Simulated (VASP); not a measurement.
## Energy of InP along an even scaling of the cell

System: InP (F-43m, 2 atoms in the cell).
Method: Kohn-Sham DFT of a periodic cell, PBEsol, VASP PAW PBE potentials, recommended, no spin polarisation (VASP 6.6.1).

The 7 runs differ only in the geometry, by an even scaling of the cell at fixed fractional positions. The structure derives from an entry of the Crystallography Open Database.

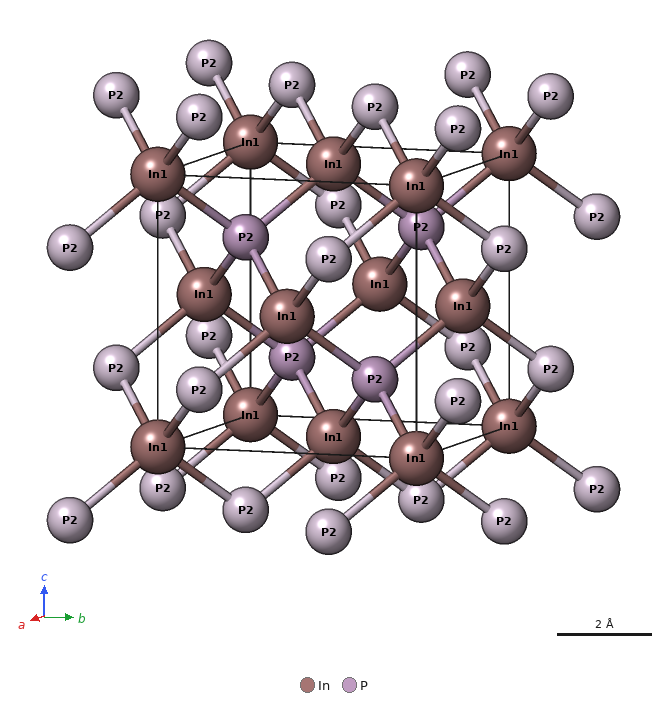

Figure 1. The structure of run 4 (ball-and-stick view of the cell 4 times as large as that of the calculation, set on its symmetry axes, seen slightly off an axis; neighbours outside the cell are drawn fainter; atoms are numbered from 1 in the order of the input).

## INCAR of run 4
```
SYSTEM = InP
PREC     = Accurate       ! precision mode
ENCUT    = 520            ! plane-wave cutoff, eV
EDIFF    = 1E-7           ! SCF threshold, eV
ISMEAR   = -1             ! smearing method
SIGMA    = 0.05           ! smearing width, eV
LREAL    = .False.        ! projectors in reciprocal space
LASPH    = .True.         ! aspherical terms in the spheres
NELM     = 100            ! most SCF steps
ALGO     = Normal         ! electronic algorithm
ISIF     = 2              ! what is computed and relaxed
LWAVE    = .False.        ! write WAVECAR
LCHARG   = .False.        ! write CHGCAR
GGA      = PS             ! functional
NBANDS   = 16             ! bands
```

## KPOINTS of run 4
```
Automatic mesh
0
Gamma
  8 8 8
  0 0 0
```

## POSCAR of run 4
```
InP
1.0
    0.0000000000      2.9305000000      2.9305000000
    2.9305000000      0.0000000000      2.9305000000
    2.9305000000      2.9305000000      0.0000000000
In P
1 1
Direct
    0.0000000000      0.0000000000      0.0000000000
    0.7500000000      0.7500000000      0.7500000000
```

Command:
```bash
cat potpaw_PBE.64/In_d/POTCAR potpaw_PBE.64/P/POTCAR > POTCAR
mpirun -np 1 vasp_std > vasp.out
```

Run 2 differs from it as follows:
```diff
-    0.0000000000      2.9305000000      2.9305000000
-    2.9305000000      0.0000000000      2.9305000000
-    2.9305000000      2.9305000000      0.0000000000
+    0.0000000000      2.8908937935      2.8908937935
+    2.8908937935      0.0000000000      2.8908937935
+    2.8908937935      2.8908937935      0.0000000000
```

## Results, with one run withheld

```tsv
run	volume per atom (Å³)	free energy per atom, from the lowest run given (meV)	pressure (GPa)	gap on the mesh (eV)
1	23.657	28.03	5.52	0.94
2	24.160	?	?	?
3	24.663	4.27	2.05	0.72
4	25.167	0.00	0.58	0.61
5	25.670	0.10	−0.74	0.51
6	26.173	4.13	−1.91	0.40
7	26.677	11.64	−2.95	0.30
```

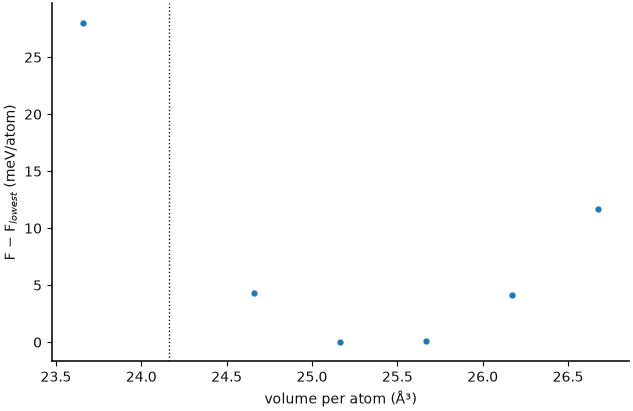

Figure 2. Free energy per atom of the runs given; the dotted line marks run 2.

Estimate the energy of run 2 from the others.

A cubic polynomial in V^(−2/3) (the Birch–Murnaghan form), fitted to the 6 runs given, misses them by at most 0.01 meV per atom. With x = V^(−2/3) − 0.11603 Å⁻², it reads F = −0.37884 + 548.85 x + 8.888e+05 x² + 2.4631e+06 x³ (meV per atom). At run 2 it gives 13.42 meV per atom, and the run itself gives 13.41. The slope of the fit gives a pressure −dF/dV of 3.75 GPa there, and the run prints 3.69 GPa. The two needn't agree exactly: the fit is approximate, and the printed stress carries an error of its own. The fit has its minimum at 25.403 Å³ per atom, where V d²F/dV² gives 66.6 GPa: the bulk modulus at this level, since symmetry fixes the shape and the positions. The gap on the mesh goes, without turning, from 0.94 eV in run 1 to 0.30 eV in run 7; run 2 has 0.83 eV. These are gaps of this functional on this mesh, which can miss the band edges; they aren't the measured gap.

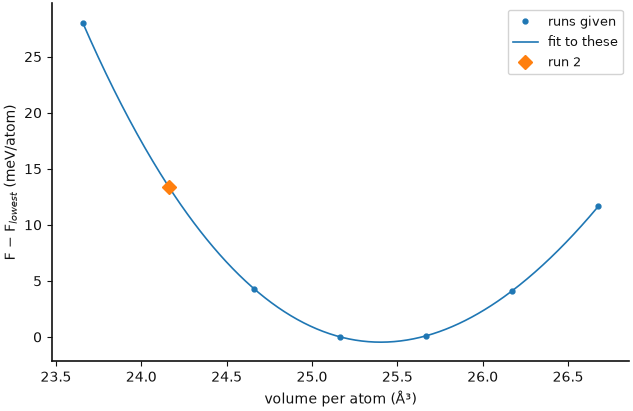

Figure 3. The fit and the withheld run.

## OSZICAR and lines of OUTCAR (run 2)
```
N       E                     dE             d eps       ncg     rms          rms(c)
DAV:   1     0.114198294688E+03    0.11420E+03   -0.84113E+03   936   0.125E+03
DAV:   2    -0.150186520471E+01   -0.11570E+03   -0.11091E+03  1000   0.308E+02
DAV:   3    -0.934774709724E+01   -0.78459E+01   -0.78104E+01  1208   0.775E+01
DAV:   4    -0.954459500589E+01   -0.19685E+00   -0.19679E+00  1184   0.130E+01
DAV:   5    -0.955413204681E+01   -0.95370E-02   -0.95368E-02  1360   0.255E+00    0.589E+00
DAV:   6    -0.916901137200E+01    0.38512E+00   -0.57880E-01  1504   0.140E+01    0.344E+00
DAV:   7    -0.912958599892E+01    0.39425E-01   -0.15067E-01  1368   0.367E+00    0.115E+00
DAV:   8    -0.912677699071E+01    0.28090E-02   -0.16357E-02  1168   0.151E+00    0.382E-01
DAV:   9    -0.912694696700E+01   -0.16998E-03   -0.12330E-03  1176   0.368E-01    0.167E-01
DAV:  10    -0.912700657765E+01   -0.59611E-04   -0.18754E-04  1464   0.191E-01    0.106E-01
DAV:  11    -0.912703191927E+01   -0.25342E-04   -0.50217E-05  1104   0.850E-02    0.442E-02
DAV:  12    -0.912703094508E+01    0.97419E-06   -0.61582E-06  1104   0.247E-02    0.110E-02
DAV:  13    -0.912703099981E+01   -0.54734E-07   -0.78322E-07  1144   0.447E-03
   1 F= -.91270310E+01 E0= -.91270302E+01  d E =-.164931E-05
[... from OUTCAR:]
  free energy    TOTEN  =        -9.12703100 eV
  energy without entropy =       -9.12702935  energy(sigma->0) =       -9.12703018
 E-fermi :   5.9978     XC(G=0):  -9.6600     alpha+bet :-11.5648
  free  energy   TOTEN  =        -9.1270309998 eV
  energy  without entropy=       -9.1270293505  energy(sigma->0) =       -9.12703018
```

Wall times with 2 atoms in the input: PBEsol equation of state (6 runs), 27 to 35 s each; PBEsol single point, 32 s. They ran on one MPI rank of AMD EPYC 7R43 (Zen 3). This isn't a like-for-like benchmark. The hosts were shared, so the times are rough.
